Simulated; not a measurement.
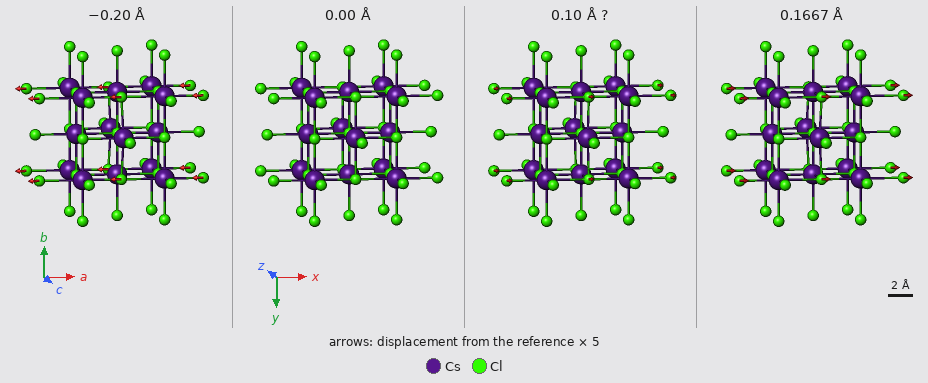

Energy scan for a crystal of CsCl (Fm-3m), in which a Cl atom (one in each cell of 8 atoms) is moved along Cartesian [1 0 0], all else fixed. A ball-and-stick model of the cell of the calculation, seen along the c axis, with a slight tilt. Red arrows: displacements from the reference.

Theory: DFT r2SCAN, scalar-relativistic, plane waves, PAW. Set-up: plane-wave cutoff 500 eV; k-point mesh 4 × 4 × 4; occupations gaussian; smearing width 0.05 eV; no spin polarisation. Energies (free energies at the smearing named) are counted from the relaxed crystal.

```json
{"displacement (Å)": "−0.2000", "E − E(ref) (meV/cell)": "24.0"}
{"displacement (Å)": "−0.0667", "E − E(ref) (meV/cell)": "2.6"}
{"displacement (Å)": "0.0000", "E − E(ref) (meV/cell)": "0.0"}
{"displacement (Å)": "0.0333", "E − E(ref) (meV/cell)": "0.6"}
{"displacement (Å)": "0.1000", "E − E(ref) (meV/cell)": "?"}
{"displacement (Å)": "0.1333", "E − E(ref) (meV/cell)": "10.4"}
{"displacement (Å)": "0.1667", "E − E(ref) (meV/cell)": "16.4"}
```

**One row is withheld. What is its energy?**

A straight line between the two neighbours gives 7.1 meV/cell. A cubic through the four nearest rows (0.0000, 0.0333, 0.1333, 0.1667) gives, with Lagrange weights, (−0.2002)(0.0) + (0.5000)(0.6) + (0.9993)(10.4) + (−0.2990)(16.4) = 5.8 meV/cell. The calculation gives 5.8 meV/cell, so the cubic is right to the digits shown and the straight line 1.3 meV/cell too high, as the curve bends upwards here.

The whole profile:

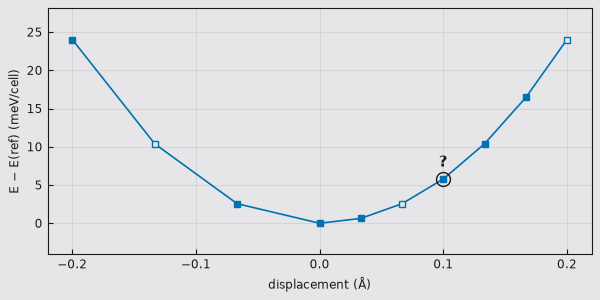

Time and hardware: 7 of the runs behind this (r2SCAN single point; inputs of 8 atoms) took 26 to 50 s of wall time each (median 50 s), on one thread (processor not recorded). The program was a development build.
